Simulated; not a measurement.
## Band-structure calculation, with input and output: MoTe$_{2}$ (part 1 of 2)

System: MoTe$_{2}$ (P6₃/mmc, 6 atoms in the cell).
Method: DFT PBE+D3(BJ), spin-orbit coupling, plane waves, PAW.

The structure derives from an entry of the Crystallography Open Database. Figures and captions count atoms from 1; the log counts them from 0 in places.

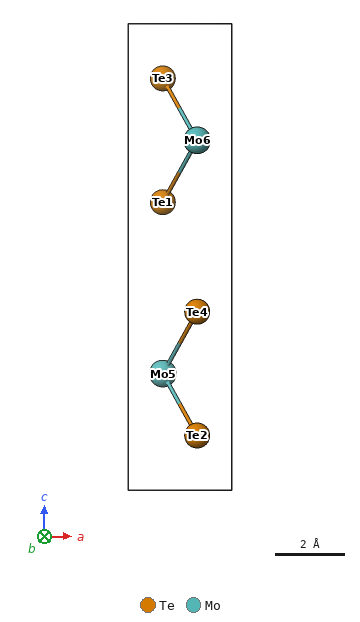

*The structure as given in the input (ball-and-stick view of the cell of the calculation, along the b axis; atoms are numbered from 1 in the order of the input).*

Near neighbours in the crystal (not all of them lie inside the picture): Te has 3 Mo at 2.72 Å; Mo has 6 Te at 2.72 Å.

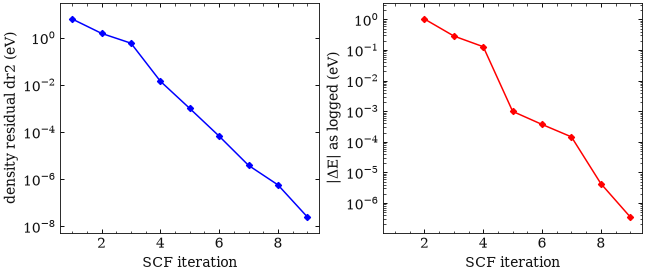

*Convergence of the self-consistent field: density residual dr2 and size of the energy change against the SCF iteration.*

The residual falls at every step.

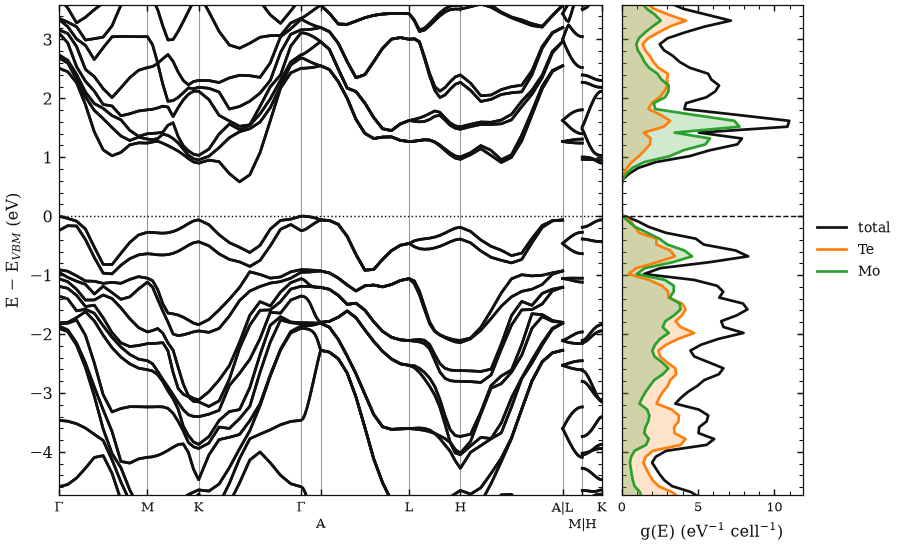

*Band structure along Γ–M–K–Γ–A–L–H–A|L–M|H–K and density of states (projected on Löwdin-orthogonalised atomic shells), with energies from the valence-band top.*

There is a gap of 0.58 eV on this path, indirect, from Γ to between K and Γ.

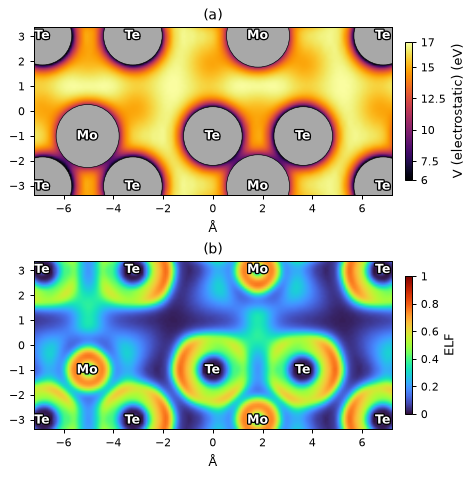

*(a) electrostatic potential (local pseudopotential plus Hartree) felt by an electron; (b) ELF on the (110) plane of the conventional cell. Grey discs, where drawn, cover atomic cores.*

Atoms in the plane: Te and Mo. Te–Mo (2.72 Å): the ELF is about 0.55 at the midpoint. The strong features right at Mo lie inside the PAW spheres (semicore, d or f shells) and say nothing about bonding. Outside the cores the potential energy rises away from the atoms and is highest about 2.5 Å from the nearest atoms; outside the discs it spans about 11 eV, and its zero is arbitrary. The fields are those of the smooth PAW valence density.

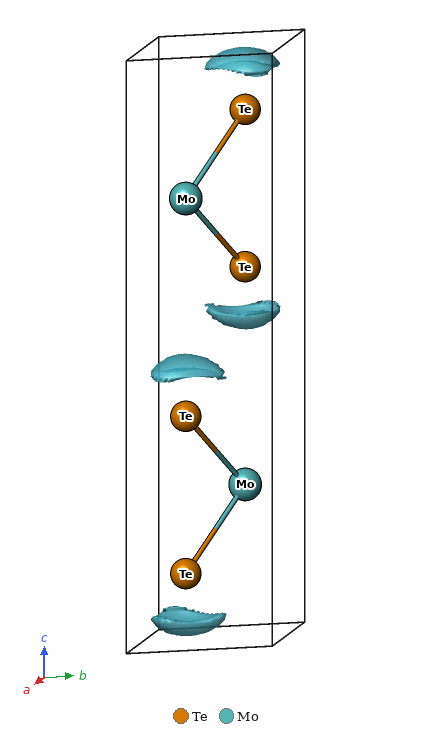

*Isosurface of the ELF at 0.7 (cyan), seen slightly off an axis. Core shells and regions of very low density are left out. Sticks mark near contacts. The outline is the cell set on symmetry axes.*

Along the contacts the grid gives the following. Te–Mo (2.72 Å): the ELF is about 0.55 at the midpoint.

The input and output of the run follow.

## The input
```yaml
crystal:
  lattice:
    - [3.4964011281, 0.0, 0.0]
    - [-1.748200564, 3.0279721987, 0.0]
    - [0.0, 0.0, 13.7008448591]
  atoms:
    - { symbol: Te, position: [0.3333333333, 0.6666666667, 0.6173401535] }
    - { symbol: Te, position: [0.6666666667, 0.3333333333, 0.1173401535] }
    - { symbol: Te, position: [0.3333333333, 0.6666666667, 0.8826598465] }
    - { symbol: Te, position: [0.6666666667, 0.3333333333, 0.3826598465] }
    - { symbol: Mo, position: [0.3333333333, 0.6666666667, 0.25] }
    - { symbol: Mo, position: [0.6666666667, 0.3333333333, 0.75] }
basis:
  ecutwfc: 420
kpoints:
  mp_grid: { grid: [12, 12, 2] }
  band_path:
    path:
      - [[0.0, 0.0, 0.0], [0.5, 0.0, 0.0], [0.33333333, 0.33333333, 0.0], [0.0, 0.0, 0.0], [0.0, 0.0, 0.5], [0.5, 0.0, 0.5], [0.33333333, 0.33333333, 0.5], [0.0, 0.0, 0.5]]
      - [[0.5, 0.0, 0.5], [0.5, 0.0, 0.0]]
      - [[0.33333333, 0.33333333, 0.5], [0.33333333, 0.33333333, 0.0]]
    npoints: 10
hamiltonian:
  xc: pbe
  dispersion: d3bj
scf:
  occupations: { method: gaussian, width: 0.02 }
output:
  forces: true
  stress: true
  eigenvalues: true
  populations: true
  dos: { projected: true, de: 0.02 }
  bader: false
  write_density: true
  write_potential: true
  elf: true
  volumetric_format: npy
magnetization:
  noncollinear: true
  spin_orbit: true
```

Run as:
```bash
dft run input.yaml --threads 2 --pin off --max-ram 5120MiB --backend cpu --events-out ev --progress --plain --runs-dir out
```

## The program's output
```
Engine: dft, aarch64-unknown-linux-gnu
Pseudopotentials: kind: paw_fr
Pseudopotential: Te, paw_fr, valence charge 16, recommended cutoff 420 eV (normal), Te.paw#standard-fr
Pseudopotential: Mo, paw_fr, valence charge 14, recommended cutoff 420 eV (normal), Mo.paw#standard-fr
Functional definition: PBE
  parameter kappa = 0.804
  parameter beta = 0.06672455060314922
  exchange = pbe_x(kappa = kappa, mu = beta*pi^2/3)
  correlation = pbe_c(beta = beta)
non-collinear run that drives no moment, with spin-orbit: no starting moment large enough to seed its density (crystal.atoms[].spin), no starting occupations that ask for one, no magnetisation constraint and no magnetic field, so the semilocal B_xc is pinned to zero
Crystal: 6 atoms, lattice volume = 145.051 Å³
Basis set: ecut = 420 eV, 2835 PW (Γ), exchange–correlation on 48×48×192 points (8 copies of the dense FFT grid, shifted against one another)
Bands: 112, of which v1, the nominal top of the filled ones, is band 92 counted from 1 (91 counted from 0)
Symmetry: 24 space group operations + 24 with time reversal
Magnetic group: BNS 194.264 (UNI 1494), of the structure as read, at distance tolerance 5.3e-5 Å
k-points: 38 of 288
Projection manifold: j_resolved (fully-relativistic pseudo-atomic orbitals)
Non-local potential: Te, projectors of the file, l = 0: 2, l = 1: 4, l = 2: 4, l = 3: 4
Non-local potential: Mo, projectors of the file, l = 0: 3, l = 1: 4, l = 2: 4, l = 3: 2
PAW form: soft (Blöchl's): semilocal exchange-correlation on the pseudo side does not see the compensation charge
PAW one-centre angular grid: Te, 590 points (default); XC on 64 Gauss nodes
PAW one-centre angular grid: Mo, 590 points (default); XC on 64 Gauss nodes
Initial density: superposition of atomic densities (chi_scale 0.1, normalization cell, long waves kept (reshape's long-wave potential 0.01 eV rms))
Initial wavefunctions: pseudopotential atomic-orbital guess
Functional: x = pbe(κ = 0.804, μ = 0.2195149727645171), c = pbe(β = 0.06672455060314922)
SCF iter   1: F=—  HF=-37851.264074 eV  |F-HF|=—  |Δ(HF+E_count)|=         —  Δρ=5.49e-2  dr2=6.24e0  dr2_m=0.00e0 (ungated)  ethr=3.10e-3  |M|=0.00e0 ∫|m|=0.00e0 μB  |m|>n=0.0e0 m-floor=0.0e0 τ_xc=0.0e0  β_m=0.30  ⟨swp⟩=7.4  Hψ=9967  notcnv=0  defer=90
preconditioner: auto → Resta (q_TF=auto, 2.529 Å⁻¹)  ε∞=6.5  [insulator: Δε(μ)=0.621 eV  Ē_g=7.893 eV  σ=0.020 eV  W_gap=1.00  n_scr=52 (ndim 8)  ℏωp=18.5 eV  f_vac=0.002  D(μ)=0.00/eV (n_scr^D=0)  ε∞_Penn≈6.5]
spin=Noncollinear: Resta preconditioning applied to the charge; magnetization (m_x, m_y, m_z) channels mix plain (no charge-response kernel on spin).
SCF iter   2: F=—  HF=-37850.237031 eV  |F-HF|=—  |Δ(HF+E_count)|=    1.03e0  Δρ=2.69e-2  dr2=1.53e0  dr2_m=0.00e0 (ungated)  ethr=3.10e-3  |M|=0.00e0 ∫|m|=0.00e0 μB  |m|>n=0.0e0 m-floor=0.0e0 τ_xc=0.0e0  β_m=0.39  ⟨swp⟩=2.2  Hψ=2874  notcnv=0  defer=488
SCF iter   3: F=—  HF=-37849.951481 eV  |F-HF|=—  |Δ(HF+E_count)|=   2.86e-1  Δρ=1.50e-2  dr2=5.87e-1  dr2_m=0.00e0 (ungated)  ethr=1.66e-3  |M|=0.00e0 ∫|m|=0.00e0 μB  |m|>n=0.0e0 m-floor=0.0e0 τ_xc=0.0e0  β_m=0.69  ⟨swp⟩=2.1  Hψ=2308  notcnv=0  defer=488
SCF iter   4: F=—  HF=-37849.823097 eV  |F-HF|=—  |Δ(HF+E_count)|=   1.28e-1  Δρ=2.77e-3  dr2=1.43e-2  dr2_m=0.00e0 (ungated)  ethr=6.38e-4  |M|=0.00e0 ∫|m|=0.00e0 μB  |m|>n=0.0e0 m-floor=0.0e0 τ_xc=0.0e0  β_m=0.79  ⟨swp⟩=2.3  Hψ=2584  notcnv=0  defer=488
SCF iter   5: F=—  HF=-37849.822109 eV  |F-HF|=—  |Δ(HF+E_count)|=   9.88e-4  Δρ=6.47e-4  dr2=1.00e-3  dr2_m=0.00e0 (ungated)  ethr=1.55e-5  |M|=0.00e0 ∫|m|=0.00e0 μB  |m|>n=0.0e0 m-floor=0.0e0 τ_xc=0.0e0  β_m=0.89  ⟨swp⟩=2.1  Hψ=2642  notcnv=0  defer=488
SCF iter   6: F=—  HF=-37849.822480 eV  |F-HF|=—  |Δ(HF+E_count)|=   3.70e-4  Δρ=1.62e-4  dr2=6.67e-5  dr2_m=0.00e0 (ungated)  ethr=1.09e-6  |M|=0.00e0 ∫|m|=0.00e0 μB  |m|>n=0.0e0 m-floor=0.0e0 τ_xc=0.0e0  β_m=0.95  ⟨swp⟩=2.0  Hψ=2565  notcnv=0  defer=488
SCF iter   7: F=—  HF=-37849.822624 eV  |F-HF|=—  |Δ(HF+E_count)|=   1.45e-4  Δρ=4.35e-5  dr2=3.84e-6  dr2_m=0.00e0 (ungated)  ethr=7.25e-8  |M|=0.00e0 ∫|m|=0.00e0 μB  |m|>n=0.0e0 m-floor=0.0e0 τ_xc=0.0e0  β_m=0.97  ⟨swp⟩=2.0  Hψ=2754  notcnv=0  defer=488
SCF iter   8: F=—  HF=-37849.822629 eV  |F-HF|=—  |Δ(HF+E_count)|=   4.32e-6  Δρ=1.65e-5  dr2=5.71e-7  dr2_m=0.00e0 (ungated)  ethr=4.17e-9  |M|=0.00e0 ∫|m|=0.00e0 μB  |m|>n=0.0e0 m-floor=0.0e0 τ_xc=0.0e0  β_m=0.99  ⟨swp⟩=2.1  Hψ=2656  notcnv=0  defer=488
SCF iter   9: F=-37849.822629 eV  HF=-37849.822629 eV  |F-HF|=8.84e-9  |Δ(HF+E_count)|=   3.51e-7  Δρ=4.28e-6  dr2=2.49e-8  dr2_m=0.00e0 (ungated)  ethr=1.09e-10  |M|=0.00e0 ∫|m|=0.00e0 μB  |m|>n=0.0e0 m-floor=0.0e0 τ_xc=0.0e0  ⟨swp⟩=17.6  Hψ=16614  notcnv=0
SCF 1 converged in 9 iterations: F = -37849.822629 eV  dr2 = 2.49e-8
  greatest PAW one-centre occupation: 0.998 electrons in one spin orbital (limit 2), on the Mo atom at site 5 (counted from 0), in its partial waves of l = 0
NSCF: frozen V_eff on 93 k-points
SCF converged after 9 iterations
Magnetization: |M| = 0.0000 μB,  M = (+0.0000, +0.0000, +0.0000) μB
Absolute magnetization: 0.0000 μB (∫|m|)
  site 0: m = (+0.0000, +0.0000, +0.0000) μB, |m| = 0.0000 μB  (R = 1.12 Å)
  site 1: m = (+0.0000, +0.0000, +0.0000) μB, |m| = 0.0000 μB  (R = 1.12 Å)
  site 2: m = (+0.0000, +0.0000, +0.0000) μB, |m| = 0.0000 μB  (R = 1.12 Å)
  site 3: m = (+0.0000, +0.0000, +0.0000) μB, |m| = 0.0000 μB  (R = 1.12 Å)
  site 4: m = (+0.0000, +0.0000, +0.0000) μB, |m| = 0.0000 μB  (R = 1.12 Å)
  site 5: m = (+0.0000, +0.0000, +0.0000) μB, |m| = 0.0000 μB  (R = 1.12 Å)
Free energy (F): -37849.822629 eV
Harris-Foulkes:  -37849.822629 eV  (|F-HF|=8.84e-9)
Internal energy: -37849.822629 eV  (E = F + TS)
E sigma→0 (E₀):  -37849.822629 eV
Fermi energy:    13.434268 eV
```

The PBE+D3(BJ) single point with spin-orbit coupling behind this (6 atoms in its input) took 4.9 min of wall time on 2 threads of Arm Neoverse V2, with a peak memory of 2.1 GiB. The host was shared, so the time is rough. The program was a development build.
